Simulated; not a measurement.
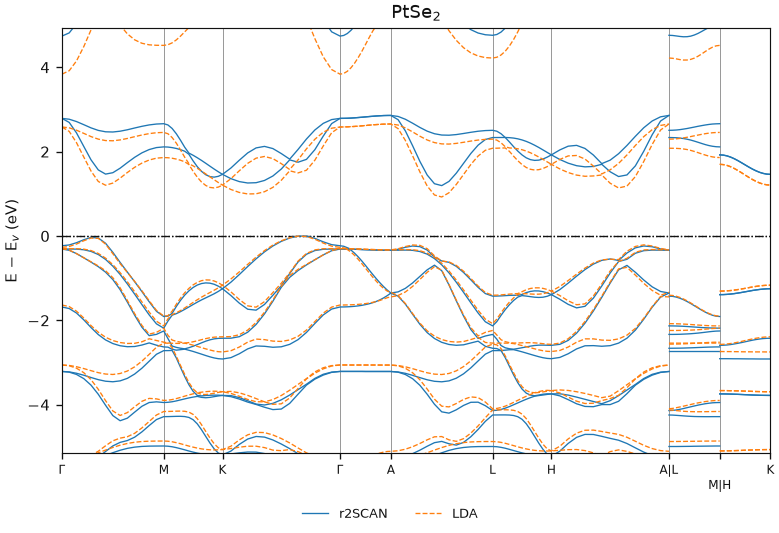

Band structures of PtSe₂, space group P-3m1, 3 atoms in the cell, by two methods on the same cell. Each is counted from its own valence-band top.

**What changes from one method to the other?**

r2SCAN gives a gap of 1.20 eV along the path and LDA gives a gap of 0.93 eV along the path. Over the top 3 filled bands the two differ by 0.05 eV on average.

Settings. r2SCAN: DFT r2SCAN, scalar-relativistic, plane waves, PAW, no spin polarisation, 12×12×4 k mesh, 500 eV cutoff, Gaussian smearing of 0.02 eV. LDA: DFT LDA, scalar-relativistic, plane waves, PAW, no spin polarisation, 12×12×4 k mesh, 420 eV cutoff.

Spin-orbit coupling is left out, which matters for Pt.

Timing: of two timed runs behind this (inputs of 3 atoms), the shorter took 61 s of wall time and the longer 93 s, on one thread of Arm Neoverse V1. The hosts were shared with other jobs. The program was a development build.
